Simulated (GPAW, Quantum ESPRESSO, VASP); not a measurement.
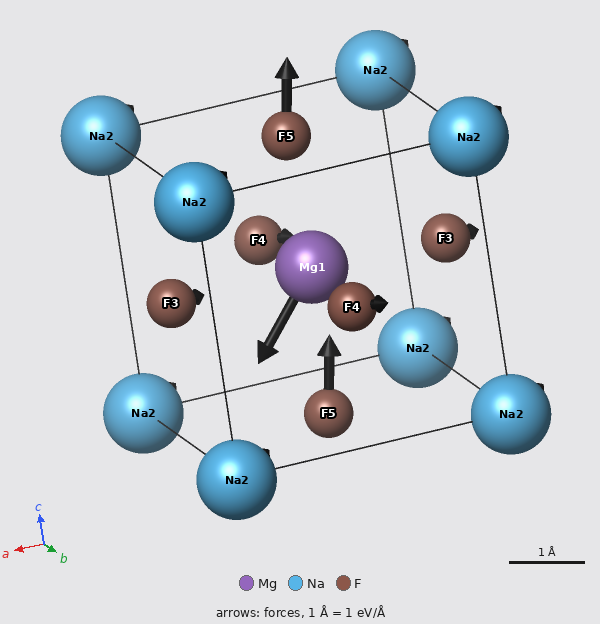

NaMgF₃ (5 atoms) with its atoms moved off their places at random, by some hundredths of an ångström. The arrows are the forces from VASP (PBE potentials, release 64 Mg, Na_pv, F). The parent cell is a structure listed in the Materials Project. It needn't be the stable form of this composition.

```
Mg Na F
1.0
     3.95084    0.00000    0.00000
     0.00000    3.95084    0.00000
     0.00000    0.00000    3.95084
Mg Na F
1 1 3
Direct
  0.48211 0.50057 0.51662
  0.00807 0.00638 0.99563
  0.99512 0.50027 0.50650
  0.50639 0.99841 0.49856
  0.50314 0.50818 0.99693
```

The same cell was run in three programs or potential sets. Alike in all runs: functional PBE; k mesh 7 × 7 × 7 on the run's cell of 5 atoms; occupations fermi-dirac, width 0.05 eV; no spin polarisation; no spin-orbit coupling. The table gives the size of the force on four of the five atoms, with the net force on the cell removed.

| program | force on Mg1 (eV/Å) | force on F3 (eV/Å) | force on F4 (eV/Å) | force on F5 (eV/Å) |
| --- | --- | --- | --- | --- |
| VASP (PBE potentials, release 64 Mg, Na_pv, F) | 1.040 | 0.221 | 0.260 | 0.761 |
| Quantum ESPRESSO (SSSP 1.3 efficiency) | 1.041 | 0.223 | 0.260 | 0.768 |
| GPAW (PAW data 1.2.1) | ? | ? | ? | ? |

### Estimate the row of GPAW (PAW data 1.2.1).

1.043 eV/Å on Mg1, 0.228 eV/Å on F3, 0.258 eV/Å on F4 and 0.773 eV/Å on F5. The medians of the other rows are 1.040, 0.222, 0.260, 0.765 eV/Å.

### How well do the programs agree?

The force on Mg1, the largest, spans 1.040 to 1.043 eV/Å. Against the median force vectors, the rows deviate by 0.004 eV/Å rms as a rule and by 0.004 eV/Å at most. With one functional throughout, the spread comes from potentials, basis sets and numerical settings. Deviations count direction as well as size.

Wall times with 5 atoms in the input: PBE single point in Quantum ESPRESSO, 2.6 min on one thread of Arm Neoverse V1. The hosts were shared with other jobs. Quantum ESPRESSO was version 7.5.
